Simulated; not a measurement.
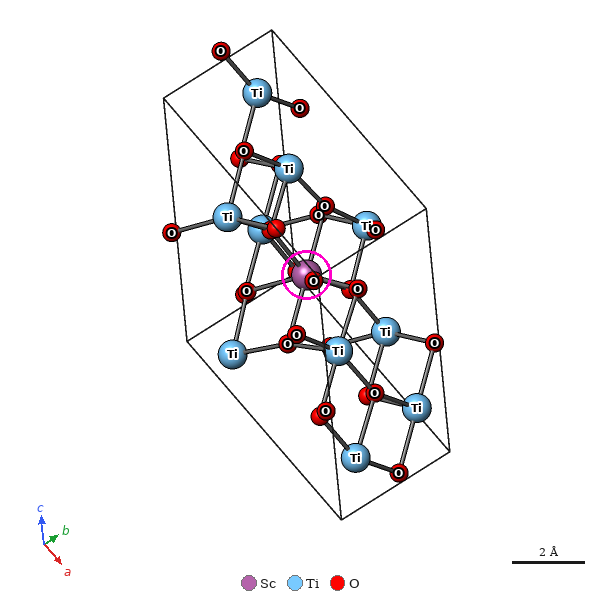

The figure gives a ball-and-stick picture of the atoms, viewed slightly off an axis. Lines trace the edges of the supercell. The host is TiO₂, in a cell of 30 sites, and the cell is neutral. A ring marks the defect's site.

Question: Identify the point defect.

Answer: Scandium on a titanium site (a substitutional impurity). It is bonded to six O at about 2.0 to 2.1 Å. Not all metal-metal contacts are counted.

Run with DFT PBEsol, scalar-relativistic, plane waves, PAW and these settings: wavefunction cutoff 420 eV, k-points on a 2×2×2 grid, Gaussian smearing of 0.02 eV, collinear spins.

Question: Is the defect magnetic?

Answer: Yes, 1.0 μB in the cell.

The atoms were relaxed in the host's cell with DFT PBEsol, scalar-relativistic, plane waves, PAW.

The PBEsol relaxation behind this (30 atoms in its input) needed 57 s of wall time on 8 threads of Arm Neoverse V1, with a peak memory of 1.7 GiB. The machine was shared, and the program was a development build.
